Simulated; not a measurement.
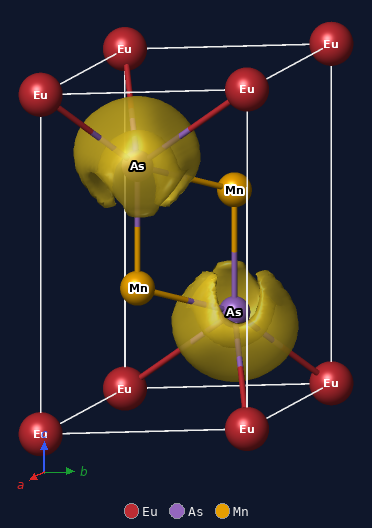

EuMn2As2. Isosurface of the electron localisation function at 0.65 (yellow), seen slightly off an axis. Only the valence region is drawn (cores and ρ < 0.01 e/Å³ removed). Sticks mark near contacts.

Space group P-3m1; not relaxed (largest force 0.3 eV/Å); the SCF solution may not be the lowest one; no Hubbard U on the f states and no spin–orbit coupling; the program warned that another magnetic order may lie lower; spin-polarised.

All numbers below come from Kohn-Sham DFT of a periodic cell, BLYP, built-in PAW.

```
Eu As Mn
1.0
     4.28700    0.00000    0.00000
    -2.14350    3.71265    0.00000
     0.00000    0.00000    7.22500
Eu As Mn
1 2 2
Cartesian
  0.0000 0.0000 0.0000
  2.1435 1.2375 5.3465
  0.0000 2.4751 1.8785
  2.1435 1.2375 2.7455
  0.0000 2.4751 4.4795
```

What do the ELF domains correspond to?

The surface consists of two regions wrapped around As (the valence shell of each), counted in one cell of 5 atoms. Regions shared between cells count once. Profiles from the grid: Mn–As (2.60 Å): the ELF is about 0.45 at the midpoint. Eu–As (3.11 Å): the ELF is about 0.20 at the midpoint.

Which magnetic arrangement did the calculation end in?

Parallel moments (a ferromagnetic arrangement) in this solution; site moments Eu: +6.7 μB; Mn: +3.6 μB (×2) in one cell of 5 atoms, with smaller moments on other sites: As (up to −0.06 μB).

Time and hardware: the BLYP band structure behind this (5 atoms in its input) took 45 s (wall time) on 2 threads of Intel Xeon Platinum 8488C (Sapphire Rapids), with a peak memory of 0.95 GiB. Command: `dft run input.yaml --threads 2 --pin off --max-ram 5632MiB --backend cpu --events-out ev --progress --plain --runs-dir out`. The host was shared with other jobs. The program was a development build.
